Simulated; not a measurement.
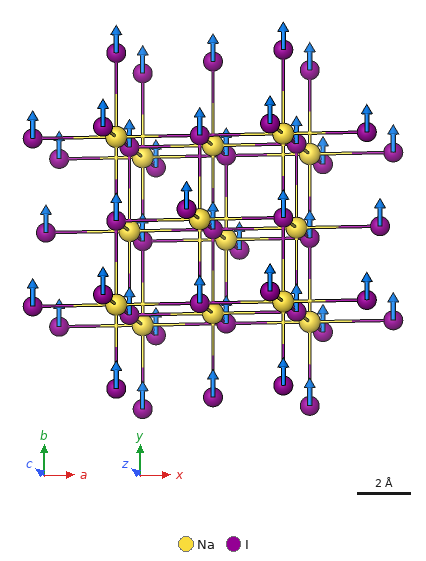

Energy scan for solid NaI (Fm-3m), in which the whole I sublattice is shifted rigidly, along Cartesian [0 1 0], all else fixed. The picture shows the reference cell. The blue arrows give the direction of positive displacement. A ball-and-stick model of the conventional cell (4 times the calculation's cell), seen along the c axis, with a slight tilt. Lengths and directions refer to the drawn axes.

Method: DFT r2SCAN, scalar-relativistic, plane waves, PAW. Settings: plane-wave cutoff 500 eV; k-point mesh 6 × 6 × 6; occupations gaussian; smearing width 0.05 eV; no spin polarisation. Energies (free energies at the smearing named) are counted from the cell as listed in its source, which wasn't relaxed.

```
CELL_PARAMETERS angstrom
0.00000 3.23640 3.23640
3.23640 0.00000 3.23640
3.23640 3.23640 0.00000
ATOMIC_POSITIONS crystal
Na 0.00000 0.00000 0.00000
I 0.50000 0.50000 0.50000
```

What energies does the calculation give (the displacement: −0.5000, −0.3750, −0.2500, −0.1250, 0.0000, 0.0625, 0.1250, 0.1875, 0.2500, 0.3125, 0.3750, 0.4375, 0.5000 Å)?

| displacement (Å) | E − E(ref) (meV/cell) |
| --- | --- |
| −0.5000 | 176.3 |
| −0.3750 | 84.0 |
| −0.2500 | 32.8 |
| −0.1250 | 7.5 |
| 0.0000 | 0.0 |
| 0.0625 | 1.8 |
| 0.1250 | 7.5 |
| 0.1875 | 17.6 |
| 0.2500 | 32.8 |
| 0.3125 | 54.4 |
| 0.3750 | 84.0 |
| 0.4375 | 123.8 |
| 0.5000 | 176.3 |

Points that are alike by symmetry were computed once.

Of the computed points the lowest is at the displacement 0.00 Å, 0.0 meV/cell. The end points stand at 176.3 meV/cell (−0.50 Å) and 176.3 meV/cell (0.50 Å). A fit over the points gives a curvature at zero of about 0.96 eV/Å² per cell. The well is symmetric. At the highest point the shortest interatomic distance is 2.74 Å, against 3.24 Å in the reference. The distortion takes the space group from Fm-3m to I4mm.

Cost: 9 of the runs behind this (r2SCAN single point; inputs of 2 atoms) took 4.4 to 13 s of wall time each (median 10 s), on one thread of Arm Neoverse V1. Launch command: `dft run input.yaml --threads 1 --pin off --max-ram 2560MiB --backend cpu --events-out ev --progress --plain --runs-dir out`. The hosts were shared, and the program was a development build.
